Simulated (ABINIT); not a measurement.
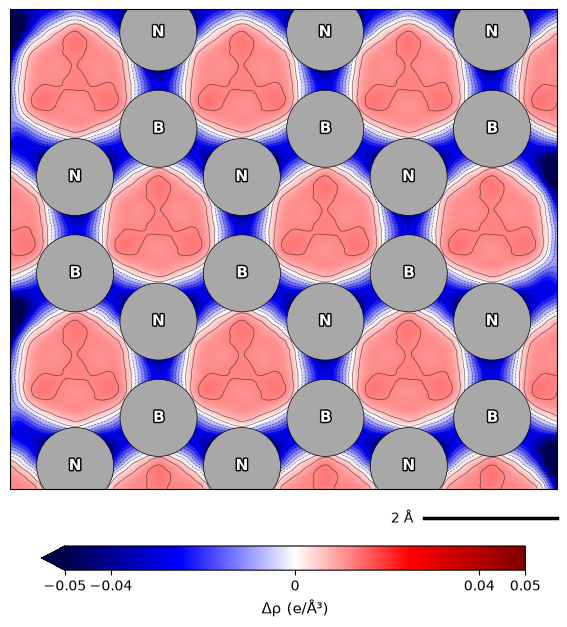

BN. Difference of the valence pseudo-densities of two functionals at the same geometry, on the (101) plane of the calculation cell: one of BLYP and PBEsol less the other.

Space group Fmm2; a cell that goes back to a database of computed crystals (as listed there, or changed since), not necessarily the ambient phase.

Both computed with ABINIT (plane waves, PAW), on the same k-point mesh. Grey discs cover the atomic cores.

> Which was subtracted from which, and what does the map show?

It is PBEsol less BLYP. Against BLYP, PBEsol gives a change of −0.030 e/Å³ at the midpoint of B–N.

Of two timed runs behind this (inputs of 2 atoms), the shorter took 2.8 min of wall time and the longer 2.9 min, on one thread of Arm Neoverse V1. The hosts were shared with other jobs.
